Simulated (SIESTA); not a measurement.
# PtTe$_{2}$: 7 runs along one coordinate

System: PtTe$_{2}$ (3 atoms in the cell).
Method: Kohn-Sham DFT of a periodic cell, LDA, PseudoDojo 0.4 standard, converted to PSML, no spin polarisation (SIESTA 5.4.2).

The 7 runs differ only in the geometry, by an even scaling of the cell at fixed fractional positions. The structure derives from an entry of the Crystallography Open Database.

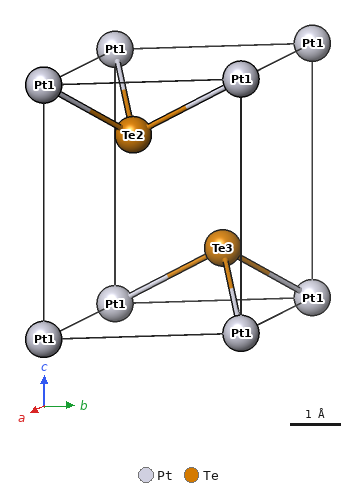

Figure 1. The structure of run 4 (ball-and-stick view of the cell of the calculation, seen slightly off an axis; atoms are numbered from 1 in the order of the input).

**Input of run 4**
```
SystemName                      Moncheite
SystemLabel                     Te2Pt
NumberOfSpecies                 2
NumberOfAtoms                   3
%block ChemicalSpeciesLabel
  1  78 Pt
  2  52 Te
%endblock ChemicalSpeciesLabel

LatticeConstant                 1.0 Ang
%block LatticeVectors
     4.0100000000     0.0000000000     0.0000000000
    -2.0050000000     3.4727618692     0.0000000000
     0.0000000000     0.0000000000     5.2010000000
%endblock LatticeVectors
AtomicCoordinatesFormat         Fractional
%block AtomicCoordinatesAndAtomicSpecies
     0.0000000000     0.0000000000     0.0000000000  1  Pt
     0.6666666667     0.3333333333     0.7500000000  2  Te
     0.3333333333     0.6666666667     0.2500000000  2  Te
%endblock AtomicCoordinatesAndAtomicSpecies

%block kgrid.MonkhorstPack
    8   0   0  0.0
    0   8   0  0.0
    0   0   5  0.0
%endblock kgrid.MonkhorstPack
XC.Functional                   LDA
XC.Authors                      PW92
PAO.BasisSize                   DZP
PAO.EnergyShift                 0.003 Ry
Mesh.Cutoff                     800 Ry
OccupationFunction              FD
ElectronicTemperature           0.05 eV
MaxSCFIterations                120
SCF.MustConverge                false
SCF.Mixer.Method                Pulay
SCF.Mixer.Weight                0.25
SCF.Mixer.History               8
SCF.DM.Tolerance                5.0e-05
SCF.H.Tolerance                 1.0e-03 eV
WriteForces                     true
Charge.Mulliken                 end
BandLinesScale                  ReciprocalLatticeVectors
%block BandLines
    1    0.000000   0.000000   0.000000  \Gamma
   11    0.500000   0.000000   0.000000  M
    6    0.333333   0.333333   0.000000  K
   12    0.000000   0.000000   0.000000  \Gamma
    7    0.000000   0.000000   0.500000  A
   11    0.500000   0.000000   0.500000  L
    6    0.333333   0.333333   0.500000  H
   12    0.000000   0.000000   0.500000  A
    1    0.500000   0.000000   0.500000  L
    7    0.500000   0.000000   0.000000  M
    1    0.333333   0.333333   0.000000  K
    7    0.333333   0.333333   0.500000  H
%endblock BandLines
%block PAO.Basis
  Pt 5
  n=5 0 2
    2.732 0.000
  n=6 0 2
    7.210 0.000
  n=5 1 2
    3.260 0.000
  n=6 1 1
    7.210
  n=5 2 2
    5.681 0.000
  Te 4
  n=5 0 2
    5.613 0.000
  n=5 1 2
    7.253 0.000
  n=4 2 2
    3.260 0.000
  n=5 2 1
    7.253
%endblock PAO.Basis
```

Command:
```bash
siesta Te2Pt.fdf > Te2Pt.out 2>&1
```

Run 3 has the same physical settings and fractional positions; its lattice vectors (Å) are:
```
   3.983086    0.000000    0.000000
  -1.991543    3.449454    0.000000
   0.000000    0.000000    5.166093
```

**Results, with one run withheld**

```csv
run,volume per atom (Å³),"free energy per atom, from the lowest run given (meV)",pressure (GPa)
1,22.694,101.30,14.66
2,23.177,62.74,11.05
3,23.660,?,?
4,24.143,15.09,5.00
5,24.626,3.94,2.46
6,25.108,0.00,0.20
7,25.591,2.54,−1.83
```

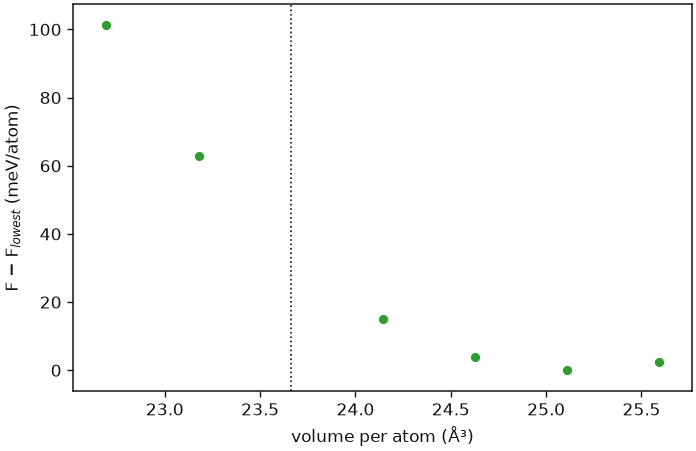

Figure 2. Free energy per atom of the runs given; the dotted line marks run 3.

What should run 3 give?

A cubic polynomial in V^(−2/3) (the Birch–Murnaghan form), fitted to the 6 runs given, misses them by at most 0.01 meV per atom. With x = V^(−2/3) − 0.11957 Å⁻², it reads F = 13.781 + 9012.7 x + 1.4884e+06 x² + 5.4822e+06 x³ (meV per atom). At run 3 it gives 34.37 meV per atom, and the run itself gives 34.38. The slope of the fit gives a pressure −dF/dV of 7.84 GPa there, and the run prints 7.84 GPa. The fit has its minimum at 25.152 Å³ per atom, where V d²F/dV² gives 110 GPa. Cell shape and fractional positions are held, so this is the stiffness under even scaling; the relaxed bulk modulus wasn't computed and can be far lower in a crystal of layers, chains or molecules like this one.

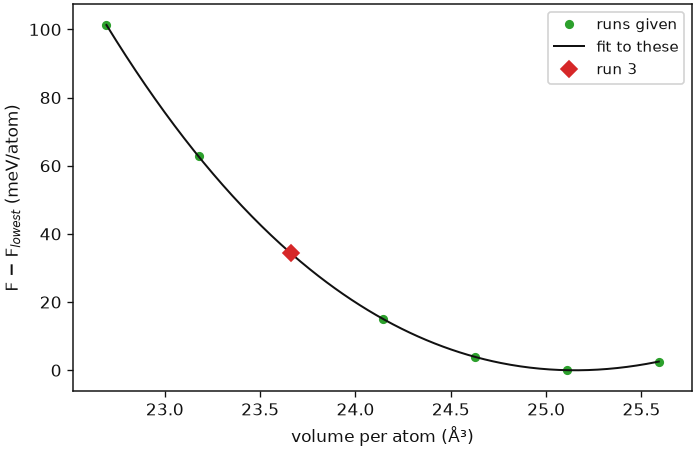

Figure 3. The fit and the withheld run.

**Some lines of the output (run 3)**
```
[...]
outcell: Cell volume (Ang**3)        :     70.9794
stepf: Fermi-Dirac step function
siesta: Etot    =     -9242.405826
siesta: FreeEng =     -9242.411181
        iscf     Eharris(eV)        E_KS(eV)     FreeEng(eV)     dDmax    Ef(eV) dHmax(eV)
siesta: E_KS(eV) =            -9250.1327
siesta: E_KS - E_eggbox =     -9250.1327
siesta: Etot    =     -9250.132735
siesta: FreeEng =     -9250.146168
siesta:         Fermi =      -3.547390
siesta: Cell volume =         70.979397 Ang**3
    Orbital volume contribution        =           2.685856 eV
```

Notes: Points of doubt noted for this run: mulliken charges of long orbitals. Spin–orbit coupling is left out, which matters for Pt. With a small basis of atomic orbitals these values can differ much from converged plane-wave results.

Wall-clock times with 3 atoms in the input: LDA single point (6 runs), 52 to 62 s each on one thread of Arm Neoverse V1; LDA band structure, 2.5 min on one thread of Intel Xeon at 2.5 GHz (Skylake/Cascade Lake). This isn't a like-for-like benchmark. The hosts were shared with other jobs, which can slow a run.
